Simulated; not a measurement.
```
Zr O
1.0
     4.01339   -4.01339    0.00000
     4.01339    4.01339    0.00000
    -2.00669    2.00669    5.34798
Zr O
4 8
Direct
  0.50000 0.47357 0.00000
  0.00000 0.97357 0.00000
  0.00000 0.25000 0.50000
  0.50000 0.75000 0.50000
  0.79864 0.00000 0.59728
  0.29864 0.50000 0.59728
  0.20136 0.00000 0.40272
  0.70136 0.50000 0.40272
  0.20136 0.25000 0.90272
  0.70136 0.75000 0.90272
  0.79864 0.25000 0.09728
  0.29864 0.75000 0.09728
```

Space group C2; a structure from a database of computed crystals, not necessarily the ambient phase; changed on purpose from its base cell (atom 1 (Zr) moved by (-0.150, +0.000) A along [1 1 0] and z); not relaxed (largest force 1.7 eV/Å).

The calculation used DFT r2SCAN, scalar-relativistic, plane waves, PAW.

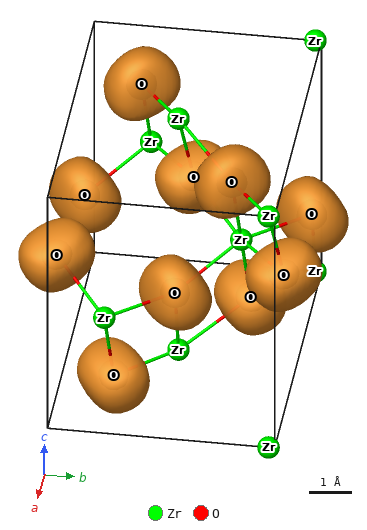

ZrO$_{2}$. Isosurface of the ELF at 0.7 (orange), seen at an oblique angle. Core shells and regions of very low density are left out. Sticks mark near contacts.

Core electrons are frozen (PAW), and the valence fields are smoothed inside the atomic spheres.

> Where are the electrons localised?

The surface consists of eight regions wrapped around O (the valence shell of each), counted in one cell of 12 atoms. Any copies at cell faces, edges or corners count once. Along the contacts the grid gives the following. Zr–O (1.97 Å): the ELF peaks at about 0.80 in the valence shell of O, 0.6 Å from its nucleus, and drops to about 0.25 between the two atoms; no shared electron pair shows on this line. Zr–O (2.07 Å): the ELF peaks at about 0.80 in the valence shell of O, 0.6 Å from its nucleus, and drops to about 0.20 between the two atoms (no shared electron pair shows on this line).

> Does the calculation make it a metal, or give it a gap?

It is gapped, with a Kohn–Sham gap of 4.6 eV at the computed k-points (the band edges may lie off the mesh, which would make the gap smaller).

Run time: the r2SCAN single point behind this (6 atoms in its input) needed 45 s on 2 threads of Arm Neoverse V2, with a peak memory of 0.87 GiB. The command was `dft run input.yaml --threads 2 --pin off --max-ram 5120MiB --backend cpu --events-out ev --progress --plain --runs-dir out`. The host was shared with other jobs. The program was a development build.
